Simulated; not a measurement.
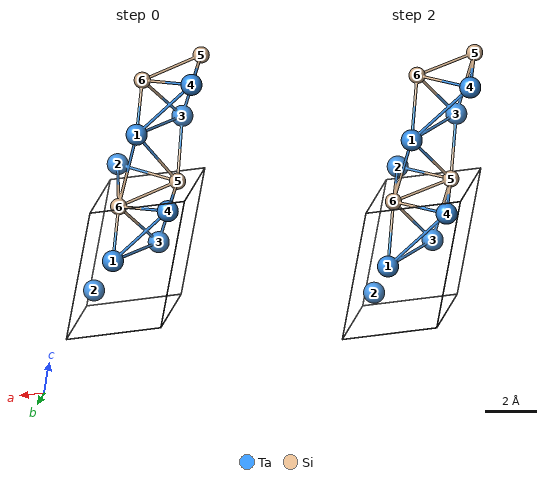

The structure of crystalline Ta₂Si (set up in P1) before (left) and after (right) a relaxation, at one scale.

The picture is a ball-and-stick view of the cell of the calculation, repeated 1 × 1 × 2 with one cell outlined, seen from a free direction.

Case: input fault: a relaxation cut at too few steps.

Method: DFT r2SCAN, scalar-relativistic, plane waves, PAW. (plane-wave cutoff 500 eV; k-point mesh 6 × 6 × 6; occupations gaussian; smearing width 0.1 eV; no spin polarisation; cell and atoms relaxed; force threshold 0.005 eV/Å; at most 3 steps)

Question: What changed between the two?

Answer: The relaxation stopped without meeting its thresholds, so the last structure isn't shown to be converged. It used up its limit of 3 steps. Si6 moves most relative to the cell: 0.22 Å along [1 0 2]. By element the largest moves are Si 0.22 Å, Ta 0.21 Å. The volume changes by −0.4 %, with a 5.044 → 5.035 Å (−0.2 %), b 5.044 → 5.032 Å (−0.2 %), c 5.044 → 5.038 Å (−0.1 %), α 104.5° → 104.6°, γ 120.0° → 119.8°. Near-neighbour distances that change, for instance: Ta1–Si6 2.217 → 2.630 Å, Ta1–Si6 (another image) 2.995 → 2.632 Å, Ta2–Si5 2.969 → 2.630 Å, Ta2–Ta3 2.953 → 3.218 Å. Within 0.06 Å the space group is P1 at the start and I4/mcm at the end; at a tighter tolerance it can be lower. After 2 geometry steps the energy has fallen by 414 meV per atom. Largest force component: 6.7 eV/Å at the start, 0.12 eV/Å at the end. The pressure goes from 9.20 to 0.32 GPa.

Time and hardware: the r2SCAN cell relaxation behind this (6 atoms in its input) lasted 4 min of wall time on one thread of AMD EPYC 7R43 (Zen 3), with a peak memory of 0.85 GiB. The command was `dft run input.yaml --threads 1 --pin off --max-ram 2560MiB --backend cpu --events-out ev --progress --plain --runs-dir out`. The host was shared with other jobs. The program was a development build.
